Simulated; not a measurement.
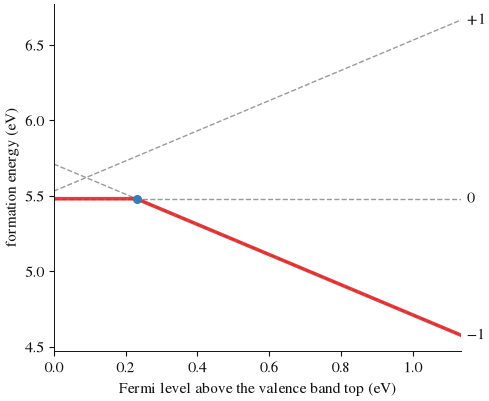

Calculation: charge states of a point defect in a periodic supercell, each relaxed, energies over the elements' standard states with the Fermi level at the host's valence band top, point-charge and potential alignment terms added, no band filling term, levels over that top; plane waves with PAW datasets; energies extrapolated to zero smearing. Level: PBE, allowed.

| setting | value |
| --- | --- |
| host atoms in supercell | 48 |
| wave cutoff | 420 eV |
| k mesh | 2×2×2 |
| occupations | Gaussian |
| smearing width | 0.01 eV |
| k shift | (0.5, 0.5, 0.5) (mesh steps) |
| start displacement | 0 Å |
| defect kind | substitution |
| removed element | Zr |
| added element | Co |
| defect place | (0, 0, 0) (fraction of the host cell vector) |
| host gap | 1.135 eV |
| static dielectric xx yy zz | (53.02, 53.02, 3.73) |

Cell as given: a = 3.685 Å, b = 3.685 Å, c = 6.758 Å, α = 90.00°, β = 90.00°, γ = 120.00°; 3 atoms.

**Figure.** Formation energy of each charge state against the Fermi level for substitution (removed Zr, added Co) in ZrS₂. The thick line follows the lowest charge state; the axis spans the host's computed gap.

The stable charge changes at 0.23 eV (0/−1) above the valence band top. Of the charges run, the lowest is 0 at the valence band top, −1 at mid-gap and −1 at the conduction band bottom, 1.14 eV higher. With the Fermi level at mid-gap the formation energy is 5.1 eV against the elements' standard states.

Limits of the calculation: another magnetic order may lie lower; the gap is small or closes, and spin-orbit coupling could change it; charged cell in a neutralising background; coarse k mesh; narrow smearing for a metal; small supercell; starting moments lost; symmetry that the supercell leaves at the site kept.

Wall times with 48 atoms in the input, where recorded: PBE single point, 25 s on 4 threads of Intel Xeon Platinum 8375C (Ice Lake); PBE relaxation (2 runs), 5.2 to 7.7 min each on 4 threads of virtual AMD Turin (Zen 5). Launch command of the longest: `dft run input.yaml --threads 4 --pin off --max-ram 10240MiB --backend cpu --events-out ev --progress --plain --runs-dir out`. This isn't a like-for-like benchmark. The machines were shared, and the program was a development build.
